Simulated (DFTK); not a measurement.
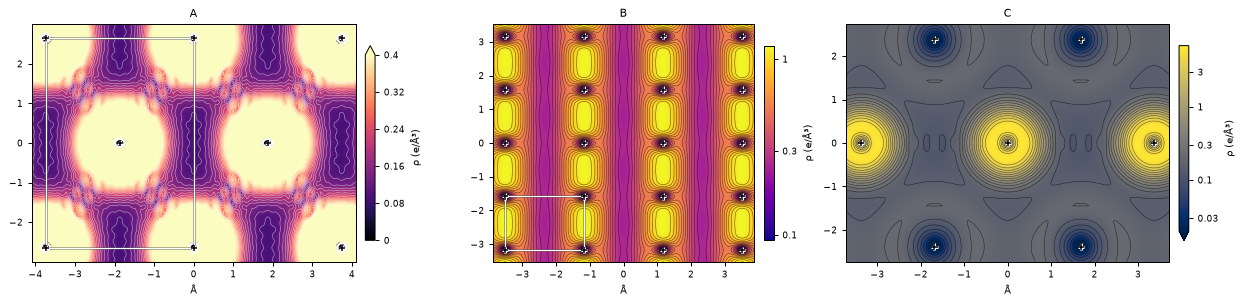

The valence electron density of 3 systems, each on a plane through atoms (crosses mark nuclei in the plane).

All numbers below come from Kohn-Sham DFT of a periodic cell, PBE, dojo.nc.sr.PBE.v0_4_1.standard.upf (DFTK 0.8.2).

System 1: ScAl, the (011̄) plane of the conventional cell. Space group Pm-3m; a structure from a database of computed crystals, not necessarily the ambient phase.

System 2: B, the (100) plane of the conventional cell. Space group P4/mmm; a generated structure, not necessarily the stable one.

System 3: Sb, the (011) plane of the conventional cell. Space group Im-3m; a structure from a database of computed crystals, not necessarily the ambient phase; computed pressure about 3 GPa in this cell.

```cif
data_structure
_symmetry_space_group_name_H-M 'P 1'
_symmetry_Int_Tables_number 1
_cell_length_a 3.7427
_cell_length_b 3.7427
_cell_length_c 3.7427
_cell_angle_alpha 90.000
_cell_angle_beta 90.000
_cell_angle_gamma 90.000
_cell_volume 52.43
loop_
_atom_site_label
_atom_site_type_symbol
_atom_site_fract_x
_atom_site_fract_y
_atom_site_fract_z
_atom_site_occupancy
Sb1 Sb 0.00000 0.00000 0.00000 1
Sb2 Sb 0.50000 0.50000 0.50000 1
```

Q: Which map belongs to which system?

A: Panel A is system 3, Sb: the plane holds Sb. Sb–Sb (3.24 Å): ρ is about 0.19 e/Å³ halfway. Panel B is system 2, B: the plane holds B. B–B (1.59 Å): ρ at the midpoint is about 1.2 e/Å³. Panel C is system 1, ScAl: the plane holds Sc and Al. Sc–Al (2.92 Å): ρ at the midpoint is about 0.16 e/Å³.

Timing: 3 timed runs behind this (PBE single point) needed 68 to 91 s of wall time each, on one thread of various Intel Xeon processors. Launch command: `julia --threads=1 run.jl`. The hosts were shared with other jobs, which can slow a run.
